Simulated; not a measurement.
# Calculations on AgCl

### Vibrations

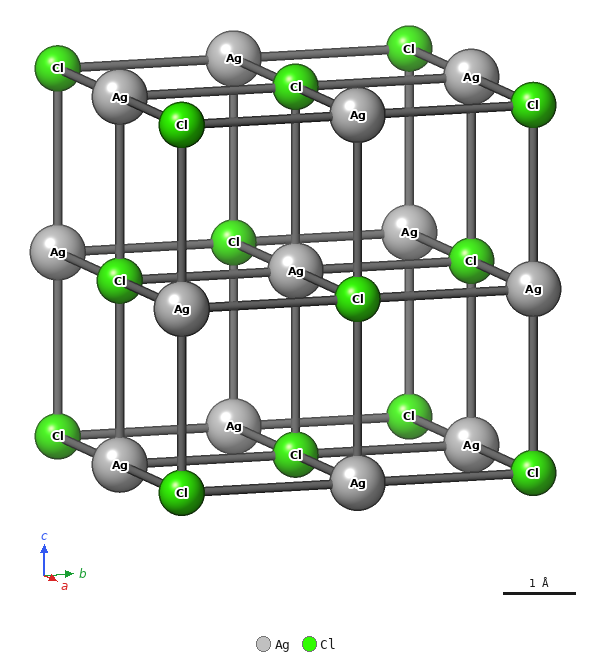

Phonons of crystalline AgCl relaxed at 9 GPa, space group Fm-3m (No. 225), at the zone centre. Style: ball-and-stick. Shown: the conventional cell (4 times the calculation's cell), slightly off an axis. Lengths and directions refer to the drawn axes.

Level of theory: DFT LDA, scalar-relativistic, plane waves, PAW. Set-up: plane-wave cutoff 420 eV; k-point mesh 10 × 10 × 10; occupations fixed; target pressure 9 GPa; no spin polarisation.

Frequencies are those without the non-analytic (LO–TO) term.

> List the optical modes.

The calculation's cell holds 2 atoms, so there are 3 optical modes, in 1 level. The optical modes span T₁u. No level is unstable.

| level | symmetry | frequency (cm⁻¹) | activity |
| --- | --- | --- | --- |
| 1 | T₁u | 177 | infrared-active |

The displacement patterns (one member of each degenerate set):

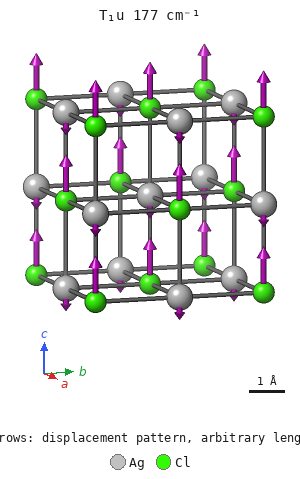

### Vibrations

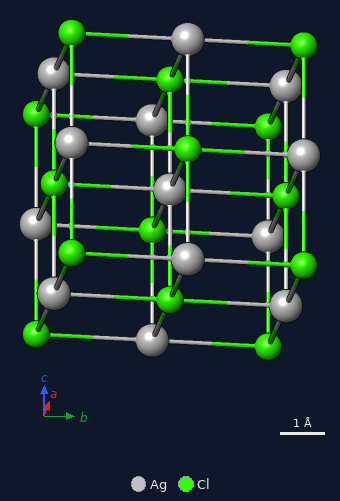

Lattice vibrations of a crystal of AgCl relaxed at 4 GPa, space group Fm-3m (No. 225), at the zone centre. The picture is a ball-and-stick view of the conventional cell (4 times the calculation's cell), seen from a free direction. Lengths and directions refer to the drawn axes.

All numbers below come from DFT PBEsol, scalar-relativistic, plane waves, PAW. Set-up: plane-wave cutoff 420 eV; k-point mesh 10 × 10 × 10; occupations fixed; target pressure 4 GPa; no spin polarisation.

Frequencies are those without the non-analytic (LO–TO) term.

Question: List the optical modes.

Answer: The calculation's cell holds 2 atoms, so there are 3 optical modes, in 1 level. The optical modes span T₁u. No level is unstable.

```
level  symmetry  frequency (cm⁻¹)         activity
    1       T₁u               143  infrared-active
```

The modes drawn as arrows (one member of each degenerate set):

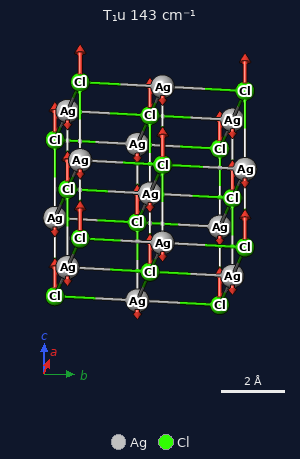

### One mode

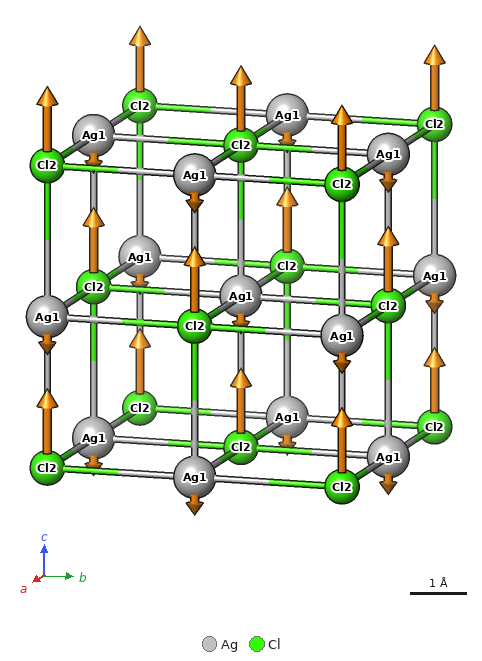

One vibrational mode of crystalline AgCl relaxed at 1 GPa at the zone centre. Displacements are drawn as orange arrows; their common scale and sign are arbitrary. A ball-and-stick model of the conventional cell (4 times the calculation's cell), seen slightly off an axis. Lengths and directions refer to the drawn axes.

The calculation used DFT PBE, scalar-relativistic, plane waves, PAW. (plane-wave cutoff 420 eV; k-point mesh 8 × 8 × 8; occupations fixed; target pressure 1 GPa; no spin polarisation)

Frequencies are those without the non-analytic (LO–TO) term.

### What mode is this, and where does it lie in the spectrum?

This is the T₁u mode (triply degenerate; one member of the set is drawn) at 3.06 THz, the only optical level, infrared-active by symmetry. The Cl sublattice moves against the Ag sublattice, along c; it stretches short Ag–Cl bonds (2.78 Å); the kinetic energy is shared as Cl 75 %, Ag 25 %. Its infrared intensity is 5.4 (D/Å)²/amu for the set. The value is the transverse one; the longitudinal partner lies at 168 cm⁻¹.

### One mode

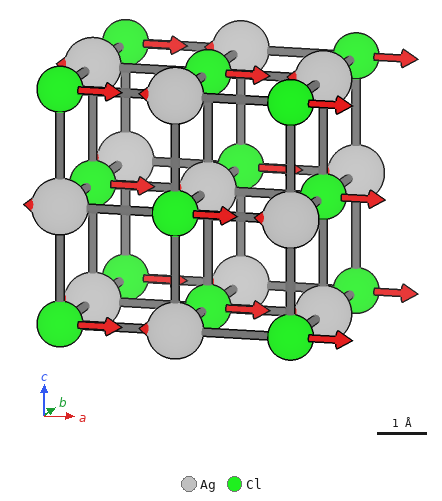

One vibrational mode of solid AgCl relaxed at 40 GPa at the zone centre. The red arrows are the displacements of the atoms (eigenvector over the root of the mass), of arbitrary overall length and sign. A ball-and-stick model of the conventional cell (4 times the calculation's cell), seen slightly off an axis. Lengths and directions refer to the drawn axes.

Level of theory: DFT PBEsol, scalar-relativistic, plane waves, PAW.

The input:
```yaml
crystal:
  lattice:
    - [0.0, 2.4546355154, 2.4546355154]
    - [2.4546355154, 0.0, 2.4546355154]
    - [2.4546355154, 2.4546355154, 0.0]
  atoms:
    - { symbol: Ag, position: [0.5, 0.5, 0.5] }
    - { symbol: Cl, position: [0.0, 0.0, 0.0] }
basis:
  ecutwfc: 420
kpoints:
  mp_grid: { grid: [10, 10, 10] }
hamiltonian:
  xc: pbesol
scf:
  occupations: { method: fixed }
output:
  eigenvalues: true
phonons:
  method: dfpt
  dielectric: true
  rigid_motions: translations
  eigenvectors: true
```

Launched with:
```bash
dft run input.yaml --threads 1 --pin off --max-ram 1228MiB --backend cpu --events-out ev --progress --plain --runs-dir out
```

Frequencies are those without the non-analytic (LO–TO) term.

What mode is this, and where does it lie in the spectrum?

Answer. This is the T₁u mode (triply degenerate; one member of the set is drawn) at 259 cm⁻¹, the only optical level, infrared-active by symmetry. The Cl sublattice moves against the Ag sublattice, along a; it stretches short Ag–Cl bonds (2.45 Å); the kinetic energy is shared as Cl 75 %, Ag 25 %. Its infrared intensity is 4.2 (D/Å)²/amu for the set. The value is the transverse one; the longitudinal partner lies at 286 cm⁻¹.

### Softest mode

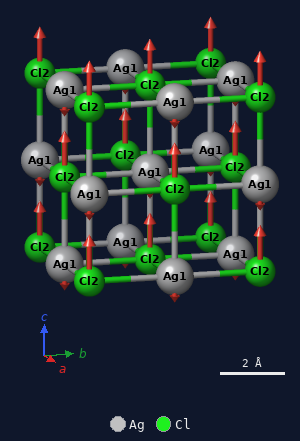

The lowest optical mode of crystalline AgCl relaxed at −3 GPa, space group Fm-3m (No. 225), at the zone centre. The red arrows are the displacements of the atoms (eigenvector over the root of the mass), of arbitrary overall length and sign. Style: ball-and-stick. Shown: the conventional cell (4 times the calculation's cell), slightly off an axis. Lengths and directions refer to the drawn axes.

All numbers below come from DFT PBEsol, scalar-relativistic, plane waves, PAW. Settings: plane-wave cutoff 420 eV; k-point mesh 8 × 8 × 8; occupations fixed; target pressure -3 GPa; no spin polarisation.

Frequencies are those without the non-analytic (LO–TO) term.

Q: Is the structure stable against all modes at this point?

A: Yes: this softest mode has a real frequency, and so have all others here. That speaks for this wave vector alone: the rest of the zone isn't judged here. This is the T₁u mode (triply degenerate; one member of the set is drawn) at 10.6 meV, the only optical level, infrared-active by symmetry. The Cl sublattice moves against the Ag sublattice, along c; it stretches short Ag–Cl bonds (2.78 Å); the kinetic energy is shared as Cl 75 %, Ag 25 %. Its infrared intensity is 5.5 (D/Å)²/amu for the set. The value is the transverse one; the longitudinal partner lies at 156 cm⁻¹.

### Softest mode

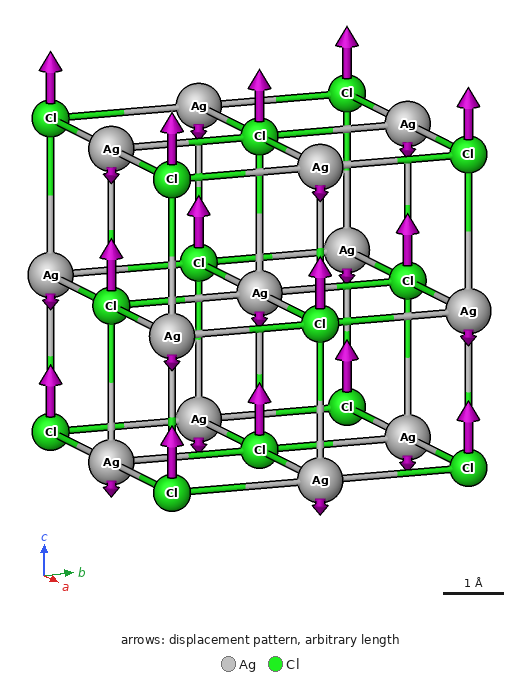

The lowest optical mode of a crystal of AgCl relaxed at 2 GPa, space group Fm-3m (No. 225), at the zone centre. The purple arrows are the displacements of the atoms (eigenvector over the root of the mass), of arbitrary overall length and sign. Style: ball-and-stick. Shown: the conventional cell (4 times the calculation's cell), slightly off an axis. Lengths and directions refer to the drawn axes.

Theory: DFT PBEsol, scalar-relativistic, plane waves, PAW. (plane-wave cutoff 420 eV; k-point mesh 10 × 10 × 10; occupations fixed; target pressure 2 GPa; no spin polarisation)

Frequencies are those without the non-analytic (LO–TO) term.

Is this crystal at a minimum with respect to the drawn distortion?

Answer. Yes: this softest mode has a real frequency, and so have all others here. That speaks for this wave vector alone: the rest of the zone isn't judged here. This is the T₁u mode (triply degenerate; one member of the set is drawn) at 131 cm⁻¹, the only optical level, infrared-active by symmetry. The Cl sublattice moves against the Ag sublattice, along c; it stretches short Ag–Cl bonds (2.69 Å); the kinetic energy is shared as Cl 75 %, Ag 25 %. Its infrared intensity is 5.2 (D/Å)²/amu for the set. The value is the transverse one; the longitudinal partner lies at 184 cm⁻¹.

Wall time of the runs: PBEsol phonon run (4 runs), 58 s to 1.7 min each; PBE phonon run, 84 s; LDA phonon run, 1.9 min. They ran on one thread (processor not recorded). Each time covers all that its run computed. The program was a development build.
